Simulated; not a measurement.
## Single-point calculation of Na₂CoS₂

System: Na₂CoS₂ (Ibam, 10 atoms in the cell).
Method: DFT PBE, scalar-relativistic, plane waves, PAW, spin-polarised.

The structure derives from a Materials Project entry. It belongs to a series of runs on one base structure; here: structure listed in a database for this formula (Ibam, No. 72). Figures and captions count atoms from 1; the log counts them from 0 in places.

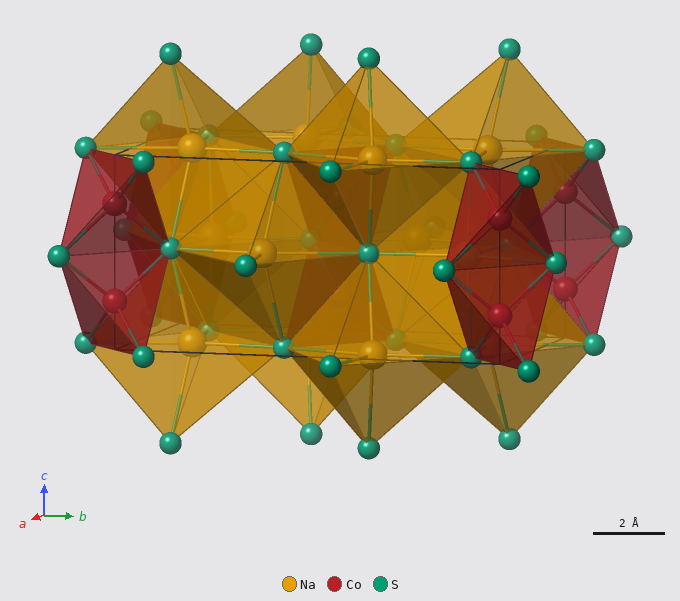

The structure as given in the input (polyhedral view of the cell 2 times as large as that of the calculation, set on its symmetry axes, seen slightly off an axis; polyhedra are completed across the faces of the cell). An atom can appear more than once, as a periodic image.

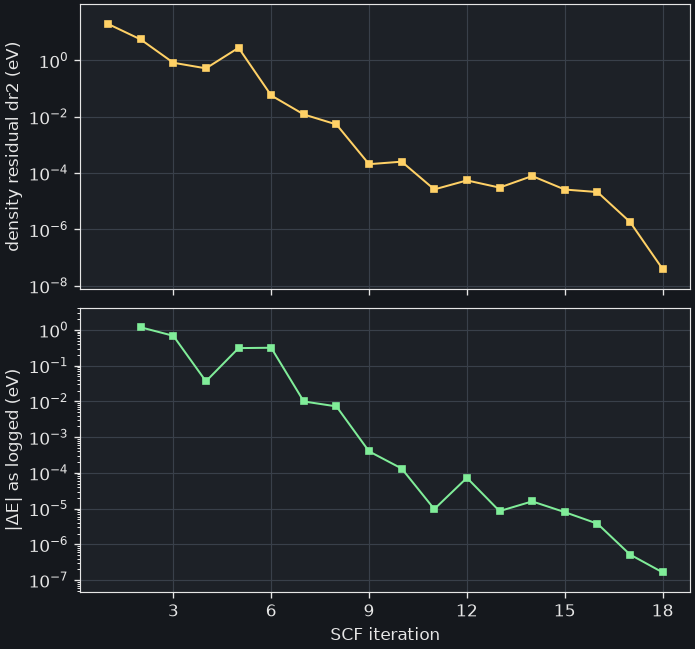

Convergence of the self-consistent field: density residual dr2 and size of the energy change against the SCF iteration. The residual falls unevenly and jumps up by a factor of two or more 3 times on the way down.

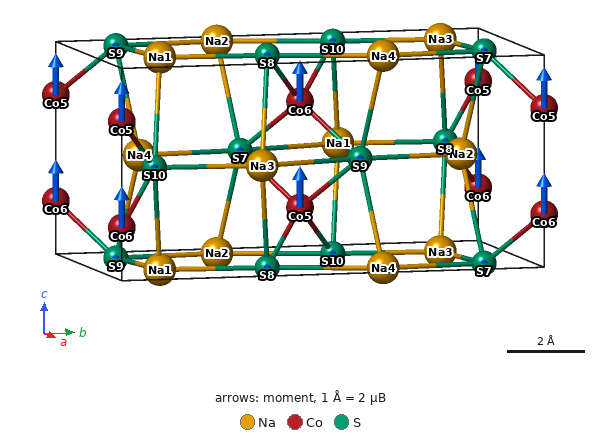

Magnetic moments of the sites as blue arrows (ball-and-stick view of the cell 2 times as large as that of the calculation, set on its symmetry axes, seen slightly off an axis; atoms are numbered from 1 in the order of the input); small moments hardly show. The run is collinear, so the axis drawn is arbitrary. Site moments: Co5, Co6 (2.17 μB); all 4 S atoms (0.20 μB). They are counted near the atoms and needn't add up to the moment of the cell.

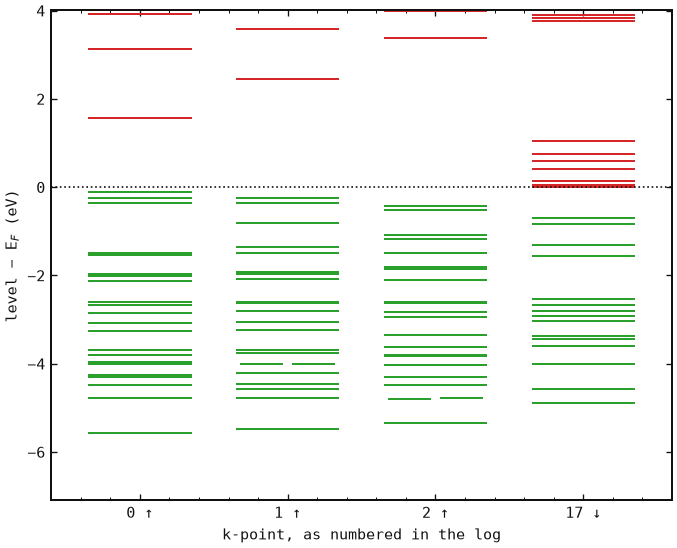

Kohn–Sham levels near the Fermi level (dotted) at the few k-points that the log prints; levels within 0.02 eV of each other stand side by side. The system is metallic on the full mesh.

The input and output of the run follow.

**Input**
```yaml
crystal:
  lattice:
    - [-3.185992, 5.71739, 2.785873]
    - [3.185992, -5.71739, 2.785873]
    - [3.185992, 5.71739, -2.785873]
  atoms:
    - { symbol: Na, position: [0.143325, 0.656841, 0.800166] }
    - { symbol: Na, position: [0.356675, 0.156841, 0.513516] }
    - { symbol: Na, position: [0.856675, 0.343159, 0.199834] }
    - { symbol: Na, position: [0.643325, 0.843159, 0.486484] }
    - { symbol: Co, position: [0.75, 0.75, 0.0], spin: 3.0 }
    - { symbol: Co, position: [0.25, 0.25, 0.0], spin: 3.0 }
    - { symbol: S, position: [0.890131, 0.793452, 0.683583] }
    - { symbol: S, position: [0.390131, 0.706548, 0.096679] }
    - { symbol: S, position: [0.109869, 0.206548, 0.316417] }
    - { symbol: S, position: [0.609869, 0.293452, 0.903321] }
basis:
  ecutwfc: 420
kpoints:
  mp_grid: { grid: [4, 4, 4] }
hamiltonian:
  xc: pbe
scf:
  occupations: { method: gaussian, width: 0.1 }
  lower_state_search: "off"
output:
  forces: true
  stress: true
  eigenvalues: true
  populations: true
magnetization:
  spin_polarized: true
```

Command:
```bash
dft run input.yaml --threads 1 --pin off --max-ram 2560MiB --backend cpu --events-out ev --progress --plain --runs-dir out
```

**The program's output**
```
Engine: dft, x86_64-unknown-linux-gnu
Pseudopotentials: kind: paw
Pseudopotential: Na, paw, valence charge 9, recommended cutoff 420 eV (normal), Na.paw
Pseudopotential: Co, paw, valence charge 17, recommended cutoff 420 eV (normal), Co.paw
Pseudopotential: S, paw, valence charge 6, recommended cutoff 420 eV (normal), S.paw
Functional definition: PBE
  parameter kappa = 0.804
  parameter beta = 0.06672455060314922
  exchange = pbe_x(kappa = kappa, mu = beta*pi^2/3)
  correlation = pbe_c(beta = beta)
Crystal: 10 atoms, lattice volume = 202.985 Å³
Basis set: ecut = 420 eV, 3973 PW (Γ), exchange–correlation on 96×96×96 points (8 copies of the dense FFT grid, shifted against one another)
Bands: 60, of which v1, the nominal top of the filled ones, is band 47 counted from 1 (46 counted from 0)
Symmetry: 8 space group operations
Space group: Ibam (ITA 72), of the structure as read, at distance tolerance 5.9e-5 Å
Magnetic group: BNS 72.539 (UNI 637), of the structure as read, at distance tolerance 5.9e-5 Å
k-points: 18 of 64
Non-local potential: Na, projectors of the file, l = 0: 3, l = 1: 2, l = 2: 1
Non-local potential: Co, projectors of the file, l = 0: 3, l = 1: 2, l = 2: 3, l = 3: 1
Non-local potential: S, projectors of the file, l = 0: 2, l = 1: 2, l = 2: 2
PAW form: soft (Blöchl's): semilocal exchange-correlation on the pseudo side does not see the compensation charge
PAW one-centre angular grid: Na, 110 points (default); XC on 64 Gauss nodes
PAW one-centre angular grid: Co, 590 points (default); XC on 64 Gauss nodes
PAW one-centre angular grid: S, 110 points (default); XC on 64 Gauss nodes
Initial density: superposition of atomic densities (chi_scale 0.1, normalization cell, long waves kept (reshape's long-wave potential 0.03 eV rms))
Starting moments: Σ|m| = 6 μB on 2 of 10 sites
Initial wavefunctions: pseudopotential atomic-orbital guess
Functional: x = pbe(κ = 0.804, μ = 0.2195149727645171), c = pbe(β = 0.06672455060314922)
SCF iter   1: F=—  HF=-19815.524260 eV  |F-HF|=—  |Δ(HF+E_count)|=         —  Δρ=1.04e-1 (↑2.22e-2 ↓1.04e-1)  dr2=1.96e1  dr2_m=5.66e0  M=4.492 μB ∫|m|=4.513 μB  β_m=0.30  ethr=3.10e-3  ⟨swp⟩=7.4  Hψ=8401  notcnv=0  defer=2
preconditioner: auto → Kerker (q_TF=auto, 2.400 Å⁻¹)  [metal: Δε(μ)=0.010 eV  Ē_g=8.618 eV  σ=0.100 eV  W_gap=0.06  n_scr=48 (ndim 8)  ℏωp=17.7 eV  f_vac=0.000  D(μ)=10.14/eV (n_scr^D=100)]
spin=Collinear: Kerker preconditioning applied to the charge; magnetization (m = ρ↑ − ρ↓) channel mixes plain (no charge-response kernel on spin).
SCF iter   2: F=—  HF=-19814.342314 eV  |F-HF|=—  |Δ(HF+E_count)|=    1.18e0  Δρ=4.39e-2 (↑4.39e-2 ↓2.35e-2)  dr2=5.52e0  dr2_m=3.16e-1  M=6.000 μB ∫|m|=6.066 μB  β_m=0.30  ethr=3.10e-3  ⟨swp⟩=3.0  Hψ=4626  notcnv=0  defer=214
SCF iter   3: F=—  HF=-19813.660650 eV  |F-HF|=—  |Δ(HF+E_count)|=   6.82e-1  Δρ=2.57e-2 (↑2.57e-2 ↓2.05e-2)  dr2=8.22e-1  dr2_m=7.71e-1  M=6.000 μB ∫|m|=6.050 μB  β_m=0.30  ethr=3.10e-3  ⟨swp⟩=2.0  Hψ=3039  notcnv=0  defer=235
Mixer restart at iter 3: flushing history
spin-set hold released at iteration 3 (the charge has settled, or the pull on large starting moments outlasts its swing): the magnetisation degrees of freedom join the quasi-Newton model from the next iteration; the mixer history was flushed
SCF iter   4: F=—  HF=-19813.624255 eV  |F-HF|=—  |Δ(HF+E_count)|=   3.64e-2  Δρ=1.93e-2 (↑1.74e-2 ↓1.93e-2)  dr2=5.20e-1  dr2_m=5.17e-1  M=5.999 μB ∫|m|=6.051 μB  β_m=0.65  ethr=8.75e-4  ⟨swp⟩=1.9  Hψ=2303  notcnv=0  defer=240
SCF iter   5: F=—  HF=-19813.933404 eV  |F-HF|=—  |Δ(HF+E_count)|=   3.09e-1  Δρ=2.89e-2 (↑1.55e-2 ↓2.89e-2)  dr2=2.79e0  dr2_m=9.46e-2  M=6.000 μB ∫|m|=6.095 μB  β_m=0.39  ethr=5.53e-4  ⟨swp⟩=2.8  Hψ=3948  notcnv=0  defer=240  recentre
SCF iter   6: F=—  HF=-19813.617594 eV  |F-HF|=—  |Δ(HF+E_count)|=   3.16e-1  Δρ=3.10e-3 (↑3.10e-3 ↓2.61e-3)  dr2=5.68e-2  dr2_m=6.45e-3  M=5.997 μB ∫|m|=6.072 μB  β_m=0.64  ethr=5.53e-4  ⟨swp⟩=2.0  Hψ=4413  notcnv=0  defer=232
SCF iter   7: F=—  HF=-19813.627527 eV  |F-HF|=—  |Δ(HF+E_count)|=   9.93e-3  Δρ=1.04e-3 (↑8.53e-4 ↓1.04e-3)  dr2=1.20e-2  dr2_m=2.00e-4  M=5.997 μB ∫|m|=6.076 μB  β_m=0.82  ethr=6.05e-5  ⟨swp⟩=2.5  Hψ=2581  notcnv=0  defer=232
SCF iter   8: F=—  HF=-19813.634757 eV  |F-HF|=—  |Δ(HF+E_count)|=   7.23e-3  Δρ=9.37e-4 (↑7.29e-4 ↓9.37e-4)  dr2=5.30e-3  dr2_m=6.38e-5  M=5.997 μB ∫|m|=6.075 μB  β_m=0.85  ethr=1.28e-5  ⟨swp⟩=3.0  Hψ=3838  notcnv=0  defer=232
SCF iter   9: F=—  HF=-19813.635157 eV  |F-HF|=—  |Δ(HF+E_count)|=   3.99e-4  Δρ=2.57e-4 (↑1.20e-4 ↓2.57e-4)  dr2=2.06e-4  dr2_m=2.58e-5  M=5.997 μB ∫|m|=6.075 μB  β_m=0.92  ethr=5.64e-6  ⟨swp⟩=2.0  Hψ=2442  notcnv=0  defer=232
SCF iter  10: F=—  HF=-19813.635288 eV  |F-HF|=—  |Δ(HF+E_count)|=   1.32e-4  Δρ=2.63e-4 (↑1.46e-4 ↓2.63e-4)  dr2=2.53e-4  dr2_m=9.58e-6  M=5.998 μB ∫|m|=6.075 μB  β_m=0.92  ethr=2.19e-7  ⟨swp⟩=2.1  Hψ=3432  notcnv=0  defer=232
SCF iter  11: F=—  HF=-19813.635298 eV  |F-HF|=—  |Δ(HF+E_count)|=   9.66e-6  Δρ=1.48e-4 (↑1.76e-5 ↓1.48e-4)  dr2=2.62e-5  dr2_m=9.44e-6  M=5.997 μB ∫|m|=6.075 μB  β_m=0.96  ethr=2.19e-7  ⟨swp⟩=2.0  Hψ=2515  notcnv=0  defer=232
SCF iter  12: F=—  HF=-19813.635225 eV  |F-HF|=—  |Δ(HF+E_count)|=   7.26e-5  Δρ=1.44e-4 (↑5.59e-5 ↓1.44e-4)  dr2=5.46e-5  dr2_m=4.55e-6  M=5.997 μB ∫|m|=6.075 μB  β_m=0.96  ethr=2.78e-8  ⟨swp⟩=2.2  Hψ=3805  notcnv=0  defer=232
SCF iter  13: F=—  HF=-19813.635234 eV  |F-HF|=—  |Δ(HF+E_count)|=   8.50e-6  Δρ=1.14e-4 (↑4.13e-5 ↓1.14e-4)  dr2=3.04e-5  dr2_m=3.41e-6  M=5.997 μB ∫|m|=6.075 μB  β_m=0.98  ethr=2.78e-8  ⟨swp⟩=2.0  Hψ=3655  notcnv=0  defer=232
SCF iter  14: F=—  HF=-19813.635250 eV  |F-HF|=—  |Δ(HF+E_count)|=   1.59e-5  Δρ=1.55e-4 (↑7.36e-5 ↓1.55e-4)  dr2=7.83e-5  dr2_m=3.84e-6  M=5.997 μB ∫|m|=6.075 μB  β_m=0.99  ethr=2.78e-8  ⟨swp⟩=2.2  Hψ=2766  notcnv=0  defer=232
SCF iter  15: F=—  HF=-19813.635258 eV  |F-HF|=—  |Δ(HF+E_count)|=   7.95e-6  Δρ=9.48e-5 (↑3.49e-5 ↓9.48e-5)  dr2=2.59e-5  dr2_m=2.05e-6  M=5.997 μB ∫|m|=6.075 μB  β_m=0.94  ethr=2.78e-8  ⟨swp⟩=2.0  Hψ=3653  notcnv=0  defer=232
SCF iter  16: F=—  HF=-19813.635262 eV  |F-HF|=—  |Δ(HF+E_count)|=   3.79e-6  Δρ=7.63e-5 (↑3.77e-5 ↓7.63e-5)  dr2=2.11e-5  dr2_m=8.33e-7  M=5.997 μB ∫|m|=6.075 μB  β_m=0.97  ethr=2.76e-8  ⟨swp⟩=2.1  Hψ=2426  notcnv=0  defer=232
SCF iter  17: F=—  HF=-19813.635262 eV  |F-HF|=—  |Δ(HF+E_count)|=   5.18e-7  Δρ=2.29e-5 (↑1.01e-5 ↓2.29e-5)  dr2=1.83e-6  dr2_m=9.89e-8  M=5.997 μB ∫|m|=6.075 μB  β_m=0.98  ethr=2.25e-8  ⟨swp⟩=2.0  Hψ=2446  notcnv=0  defer=232
SCF iter  18: F=-19813.635262 eV  HF=-19813.635262 eV  |F-HF|=5.20e-10  |Δ(HF+E_count)|=   1.64e-7  Δρ=3.88e-6 (↑1.75e-6 ↓3.88e-6)  dr2=3.90e-8  dr2_m=5.42e-9  M=5.997 μB ∫|m|=6.075 μB  ethr=1.06e-10  ⟨swp⟩=10.2  Hψ=10935  notcnv=0
SCF 1 converged in 18 iterations: F = -19813.635262 eV  dr2 = 3.90e-8
  greatest PAW one-centre occupation: 1.002 electrons in one spin orbital (limit 2), on the Co atom at site 5 (counted from 0), in its partial waves of l = 1
SCF converged after 18 iterations
Magnetization: 5.9974 μB (49.9987 up, 44.0013 down)
Absolute magnetization: 6.0745 μB (∫|ρ↑−ρ↓|, with the PAW one-centre terms)
Spin contamination: 0.0351 ħ² per cell (⟨S²⟩ above its minimum at these occupations)
Per-site moments (μB) at R_I (Å): [(0.012518978260127541, 1.1714546716533745), (0.012518978260127938, 1.1714546716533745), (0.012518978260127026, 1.1714546716533738), (0.012518978260127748, 1.1714546716533747), (2.1708826465945013, 0.945228700746557), (2.170882646594502, 0.9452287007465571), (0.20148118717163574, 0.945228700746557), (0.20148118717163632, 0.9452287007465571), (0.2014811871716359, 0.9452287007465575), (0.2014811871716363, 0.9452287007465575)]
Free energy (F): -19813.635262 eV
Harris-Foulkes:  -19813.635262 eV  (|F-HF|=5.20e-10)
Internal energy: -19813.583686 eV  (E = F + TS)
E sigma→0 (E₀):  -19813.609474 eV
Entropy (-TS):   -0.051576 eV (-5.158 meV/atom)
Fermi energy:    5.781206 eV
--- Per-component energies (eV) ---
  E_band       = -1737.095680
  E_kinetic    = 1811.005124
  E_local      = -15577.786042  (includes V_loc(G=0)·N_el)
  E_nonlocal   = 1493.878531
  E_hartree    = 6328.243341
  E_xc         = -860.980571
  E_vxc        = -958.476452  (∫ρ·V_xc dr)
  E_paw        = -6488.604842  (= ΣΔE_a)
  E_vpaw       = -1162.201284  (= ΣTr[D̂ρ^β])
  E_aug_tail   = 0.000019  (compensation charges beyond the density's cutoff)
  E_ewald      = -6519.339247
  E_smearing   = -0.051576  (= −TS)
  E_closure    = -0.000000  (closes the sum)
  Σ components = -19813.635262   (vs F -19813.635262, Δ=0.00e0)
--- Forces (eV/Å), atoms counted from 1 ---
  atom   1  Na     0.03705274     0.01300536     0.00000000
  atom   2  Na     0.03705274    -0.01300536    -0.00000000
  atom   3  Na    -0.03705274    -0.01300536    -0.00000000
  atom   4  Na    -0.03705274     0.01300536     0.00000000
  atom   5  Co    -0.00000000    -0.00000000     0.00000000
  atom   6  Co     0.00000000     0.00000000    -0.00000000
  atom   7  S     -0.00508382    -0.00538003    -0.00000000
  atom   8  S      0.00508382    -0.00538003     0.00000000
  atom   9  S      0.00508382     0.00538003     0.00000000
  atom  10  S     -0.00508382     0.00538003    -0.00000000
  max |Σ_I F_I| component: 6.94e-18 eV/Å
--- Stress (GPa, compression-positive) ---
       -0.342882       0.000000      -0.000000
        0.000000      -0.261440       0.000000
       -0.000000       0.000000      -0.367398
  P = ⅓ Tr σ = -0.3239 GPa (-3.239 kbar)
--- Band table (eV; the first three rows and the last of 36) ---
  k-point 0 ↑: bands = ["-90.7800", "-90.7760", "-54.2446", "-54.1953", "-54.0198", "-54.0150", "-53.9248", "-53.9201", "-46.2289", "-46.2281", "-46.2265", "-46.2263", "-18.1764", "-18.1718", "-18.1638", "-18.1595", "-18.1536", "-18.1493", "-18.1490", "-18.1450", "-18.1426", "-18.1349", "-18.1290", "-18.1288", "-7.5367", "-6.6919", "-6.6544", "-6.6476", "0.2194", "1.0020", "1.3022", "1.4747", "1.5314", "1.7728", "1.8244", "1.9694", "2.1010", "2.5329", "2.7039", "2.9348", "3.1064", "3.1852", "3.6480", "3.7686", "3.8128", "4.2515", "4.2858", "5.4346", "5.5406", "5.6823", "7.3469", "8.9078", "9.7005", "10.8020", "11.0651", "11.3487", "11.4398", "11.5491", "11.5550", "12.0529"]
  k-point 1 ↑: bands = ["-90.7800", "-90.7760", "-54.2446", "-54.1953", "-54.0198", "-54.0150", "-53.9248", "-53.9201", "-46.2288", "-46.2282", "-46.2265", "-46.2263", "-18.1761", "-18.1723", "-18.1631", "-18.1598", "-18.1534", "-18.1507", "-18.1482", "-18.1434", "-18.1429", "-18.1348", "-18.1307", "-18.1286", "-7.4704", "-6.7510", "-6.6710", "-6.6482", "0.3019", "1.0002", "1.2105", "1.3117", "1.5768", "1.7772", "1.7791", "2.0172", "2.0996", "2.5445", "2.7273", "2.9768", "3.1647", "3.1867", "3.7086", "3.8050", "3.8563", "4.2898", "4.4159", "4.9658", "5.4136", "5.5312", "8.2253", "9.3563", "10.1194", "10.2323", "10.8329", "11.0699", "11.1761", "11.3717", "11.7490", "12.5085"]
  k-point 2 ↑: bands = ["-90.7800", "-90.7760", "-54.2446", "-54.1953", "-54.0198", "-54.0150", "-53.9248", "-53.9201", "-46.2286", "-46.2284", "-46.2265", "-46.2263", "-18.1756", "-18.1731", "-18.1617", "-18.1607", "-18.1528", "-18.1528", "-18.1463", "-18.1451", "-18.1403", "-18.1343", "-18.1335", "-18.1284", "-7.3887", "-6.8276", "-6.6794", "-6.6551", "0.4397", "0.9834", "1.0006", "1.2893", "1.4891", "1.7574", "1.9575", "1.9833", "2.1520", "2.4297", "2.8442", "2.9529", "3.1670", "3.1894", "3.6822", "3.9235", "3.9708", "4.2827", "4.6180", "4.6874", "5.2537", "5.3543", "9.1736", "9.7751", "10.3370", "10.5894", "10.6273", "10.8673", "11.1294", "11.2101", "11.4513", "11.7190"]
  k-point 17 ↓: bands = ["-88.1913", "-88.1870", "-51.6334", "-51.5773", "-51.5049", "-51.4994", "-51.4705", "-51.4651", "-46.2234", "-46.2232", "-46.2212", "-46.2212", "-18.1727", "-18.1629", "-18.1609", "-18.1538", "-18.1489", "-18.1436", "-18.1422", "-18.1379", "-18.1338", "-18.1316", "-18.1274", "-18.1265", "-7.1125", "-6.4873", "-6.4311", "-6.3268", "0.8984", "1.1978", "1.7779", "2.1921", "2.3433", "2.4181", "2.7452", "2.8586", "2.9834", "3.1152", "3.2584", "4.2174", "4.4657", "4.9499", "5.0784", "5.7872", "5.8236", "5.9263", "6.1978", "6.3643", "6.5433", "6.8389", "9.5469", "9.6172", "9.6946", "9.9189", "9.9951", "10.2733", "11.1434", "11.2541", "12.1462", "13.0524"]
--- Löwdin populations: 10 sites ---
  site symbol       q [e]    m [muB]
     0     Na      8.3582     0.0055
     1     Na      8.3582     0.0055
     2     Na      8.3582     0.0055
     3     Na      8.3582     0.0055
     4     Co     16.2817     2.1539
     5     Co     16.2817     2.1539
     6      S      6.8414     0.4110
     7      S      6.8414     0.4110
     8      S      6.8414     0.4110
     9      S      6.8414     0.4110
  spilling = 0.006787 (of n_electrons = 94.000000)
```

**File populations.tsv**
```
# site	symbol	l	j	q_up	q_dn
# orbitals = lowdin
# n_electrons = 94.000000
# spilling = 0.006787
0	Na	0_2S	-	0.996096	0.995956
0	Na	0_3S	-	0.186537	0.181471
0	Na	1_2P	-	2.999234	2.998953
1	Na	0_2S	-	0.996096	0.995956
1	Na	0_3S	-	0.186537	0.181471
1	Na	1_2P	-	2.999234	2.998953
2	Na	0_2S	-	0.996096	0.995956
2	Na	0_3S	-	0.186537	0.181471
2	Na	1_2P	-	2.999234	2.998953
3	Na	0_2S	-	0.996096	0.995956
3	Na	0_3S	-	0.186537	0.181471
3	Na	1_2P	-	2.999234	2.998953
4	Co	0_3S	-	0.993575	0.993806
4	Co	0_4S	-	0.300839	0.293689
4	Co	1_3P	-	2.999282	2.998415
4	Co	2_3D	-	4.924096	2.777991
5	Co	0_3S	-	0.993575	0.993806
5	Co	0_4S	-	0.300839	0.293689
5	Co	1_3P	-	2.999282	2.998415
5	Co	2_3D	-	4.924096	2.777991
6	S	0_3S	-	0.911206	0.893472
6	S	1_3P	-	2.715006	2.321719
7	S	0_3S	-	0.911206	0.893472
7	S	1_3P	-	2.715006	2.321719
8	S	0_3S	-	0.911206	0.893472
8	S	1_3P	-	2.715006	2.321719
9	S	0_3S	-	0.911206	0.893472
9	S	1_3P	-	2.715006	2.321719
```

**Key numbers**

```json
{"quantity": "outcome", "value": "converged"}
{"quantity": "space group (tolerance 0.01 Å)", "value": "Ibam (72)"}
{"quantity": "electrons treated", "value": "94"}
{"quantity": "free energy", "value": "−19813.6353 eV"}
{"quantity": "Fermi energy", "value": "5.781 eV"}
{"quantity": "gap on the k-point mesh", "value": "none (metallic)"}
{"quantity": "net moment of the cell", "value": "6.00 μB"}
{"quantity": "integrated absolute moment", "value": "6.07 μB"}
{"quantity": "pressure", "value": "−0.32 GPa"}
{"quantity": "largest force (length of the vector)", "value": "0.039 eV/Å"}
{"quantity": "hardware", "value": "1 thread of AMD EPYC (Zen 5), 16 GiB of memory available, shared host"}
{"quantity": "wall time", "value": "13 s"}
{"quantity": "peak memory", "value": "0.74 GiB"}
```
